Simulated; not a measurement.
# W: 7 runs along one coordinate

System: W (Cmcm, 2 atoms in the cell).
Method: DFT r2SCAN, scalar-relativistic, plane waves, PAW, no spin polarisation.

The 7 runs differ only in the geometry, by a shift of atoms along one path in a fixed cell. The shift s is measured from run 4: W1 moves along the Cartesian direction (0.00, 0.00, 1.00), and W2 with it in fixed proportion. The structure derives from an entry of the Crystallography Open Database.

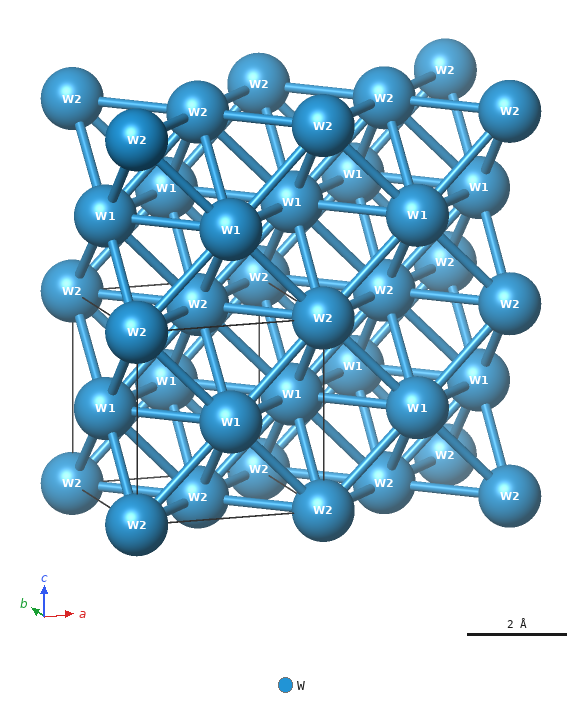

Figure 1. The structure of run 4 (ball-and-stick view of the cell 2 times as large as that of the calculation, set on its symmetry axes, repeated 2 × 1 × 2, seen slightly off an axis; atoms are numbered from 1 in the order of the input). An atom can appear more than once, as a periodic image.

## Input of run 4
```yaml
crystal:
  lattice:
    - [0.0, -2.0085763245, -2.0085763245]
    - [0.0, 2.0085763245, -2.0085763245]
    - [4.0171526489, 0.0, 0.0]
  atoms:
    - { symbol: W, position: [0.4925320239, 0.4925320239, 0.5] }
    - { symbol: W, position: [0.0074679761, 0.0074679761, 0.0] }
basis:
  ecutwfc: 500
kpoints:
  mp_grid: { grid: [22, 22, 16] }
hamiltonian:
  xc: r2scan
scf:
  occupations: { method: gaussian, width: 0.15 }
output:
  forces: true
  stress: true
  eigenvalues: true
```

Command:
```bash
dft run input.yaml --threads 2 --pin off --max-ram 5120MiB --backend cpu --events-out ev --progress --plain --runs-dir out
```

Run 5 differs from it as follows:
```diff
-    - { symbol: W, position: [0.4925320239, 0.4925320239, 0.5] }
-    - { symbol: W, position: [0.0074679761, 0.0074679761, 0.0] }
+    - { symbol: W, position: [0.4887980358, 0.4887980358, 0.5] }
+    - { symbol: W, position: [0.0112019642, 0.0112019642, 0.0] }
```

## Results, with one run withheld

| run | shift s of W1 (Å) | free energy per atom, from the lowest run given (meV) | pressure (GPa) | force along the path (eV/Å) |
| --- | --- | --- | --- | --- |
| 1 | −0.1500 | 48.99 | 3.26 | 1.605 |
| 2 | −0.0900 | 12.09 | 0.77 | 0.846 |
| 3 | −0.0150 | 0.00 | 0.01 | −0.218 |
| 4 | 0.0000 | 2.45 | 0.16 | −0.434 |
| 5 | 0.0150 | ? | ? | ? |
| 6 | 0.0600 | 27.70 | 1.79 | −1.232 |
| 7 | 0.0750 | 37.64 | 2.46 | −1.419 |

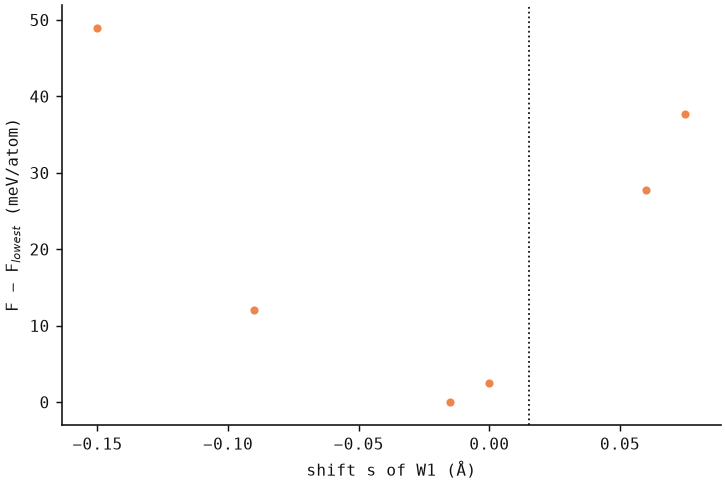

Figure 2. Free energy per atom of the runs given; the dotted line marks run 5.

Fit the runs given and predict run 5.

A cubic polynomial in the coordinate, fitted to the 6 runs given, misses them by at most 0.20 meV per atom. With x = s + 0.0200, it reads F = −0.28469 + 65.725 x + 3482.5 x² + 461.93 x³ (meV per atom). At run 5 it gives 6.30 meV per atom, and the run itself gives 6.49. The slope of the fit gives a force −dF/ds of −0.622 eV/Å along the path (summed over the atoms that move), and the printed forces give −0.644 eV/Å. The fit has its minimum at s = −0.0295 Å.

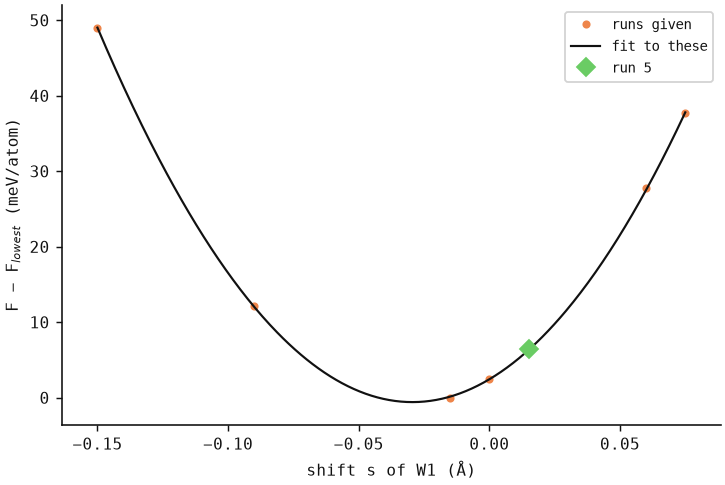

Figure 3. The fit and the withheld run.

## Output, shortened to warnings, some set-up lines, iterations and results (run 5)
```
Basis set: ecut = 500 eV, 823 PW (Γ), exchange–correlation on 96×96×120 points (64 copies of the dense FFT grid, shifted against one another)
Symmetry: 8 space group operations
k-points: 1197 of 7744
Initial density: superposition of atomic densities (neutral atoms: chi_scale 0, normalization atom), corrected by the library's trained network
[...]
SCF iter   1: F=—  HF=-20793.452793 eV  |F-HF|=—  |Δ(HF+E_count)|=         —  Δρ=6.58e-3  dr2=7.77e-3  dr2_τ=8.88e-2  ethr=1.77e-3  ⟨swp⟩=5.0  Hψ=95569  notcnv=0
SCF iter   2: F=—  HF=-20793.478634 eV  |F-HF|=—  |Δ(HF+E_count)|=   2.58e-2  Δρ=3.96e-3  dr2=2.40e-3  dr2_τ=2.58e-4  ethr=2.78e-5  ⟨swp⟩=2.0  Hψ=38575  notcnv=0
SCF iter   3: F=—  HF=-20793.479067 eV  |F-HF|=—  |Δ(HF+E_count)|=   4.33e-4  Δρ=4.28e-4  dr2=3.54e-5  dr2_τ=1.44e-5  ethr=8.58e-6  ⟨swp⟩=2.8  Hψ=37545  notcnv=0
SCF iter   4: F=—  HF=-20793.479066 eV  |F-HF|=—  |Δ(HF+E_count)|=   4.47e-7  Δρ=1.59e-4  dr2=3.01e-6  dr2_τ=9.79e-7  ethr=1.26e-7  ⟨swp⟩=2.5  Hψ=34325  notcnv=0
SCF iter   5: F=—  HF=-20793.479068 eV  |F-HF|=—  |Δ(HF+E_count)|=   1.45e-6  Δρ=4.02e-5  dr2=6.26e-7  dr2_τ=7.43e-8  ethr=1.07e-8  ⟨swp⟩=2.3  Hψ=35412  notcnv=0
SCF iter   6: F=-20793.479067 eV  HF=-20793.479067 eV  |F-HF|=1.64e-9  |Δ(HF+E_count)|=   1.87e-7  Δρ=5.78e-6  dr2=4.44e-9  dr2_τ=1.68e-9  ethr=3.57e-10  ⟨swp⟩=3.3  Hψ=90371  …
SCF 1 converged in 6 iterations: F = -20793.479067 eV  dr2 = 4.44e-9
SCF converged after 6 iterations
Free energy (F): -20793.479067 eV
Harris-Foulkes:  -20793.479067 eV  (|F-HF|=1.64e-9)
Internal energy: -20793.452564 eV  (E = F + TS)
E sigma→0 (E₀):  -20793.465816 eV
Entropy (-TS):   -0.026503 eV (-13.251 meV/atom)
Fermi energy:    21.453145 eV
--- Per-component energies (eV) ---
  E_band       = -204.262543
  E_kinetic    = 900.705122
  E_local      = -1234.010461  (includes V_loc(G=0)·N_el)
  E_nonlocal   = 2.992644
  E_hartree    = 442.261128
  E_xc         = -497.401282
  E_vxc        = -519.027756  (∫ρ·V_xc dr)
  E_paw        = -17186.350432  (= ΣΔE_a)
  E_vpaw       = -266.358232  (= ΣTr[D̂ρ^β])
  E_aug_tail   = -0.000095  (compensation charges beyond the density's cutoff)
  E_vtau       = 26.913973  (kinetic-family band-sum trace: ∫τ·v_τ [+ j·A + Jᵃ·Aᵃ] dr)
  E_ewald      = -3220.473291
  E_core_change = -1.175898  (= ΣΔE_core)
  E_smearing   = -0.026503  (= −TS)
  E_closure    = -0.000000  (closes the sum)
  Σ components = -20793.479067   (vs F -20793.479067, Δ=0.00e0)
--- Forces (eV/Å), atoms counted from 1 ---
  atom   1  W      0.00000000     0.00000000    -0.32192564
  atom   2  W      0.00000000     0.00000000     0.32192564
  max |Σ_I F_I| component: 0.00e0 eV/Å
--- Stress (GPa, compression-positive) ---
        0.973734       0.000000       0.000000
        0.000000       0.922587       0.000000
        0.000000       0.000000      -0.647783
  P = ⅓ Tr σ = 0.4162 GPa (4.162 kbar)
```

Notes: Spin–orbit coupling is left out, which matters for W.

Cost: 7 timed runs behind this (r2SCAN single point; inputs of 2 atoms) needed 18 to 22 s of wall time each (median 20 s), on 2 threads of virtual AMD Turin (Zen 5). The hosts were shared, so the times are rough. The program was a development build.
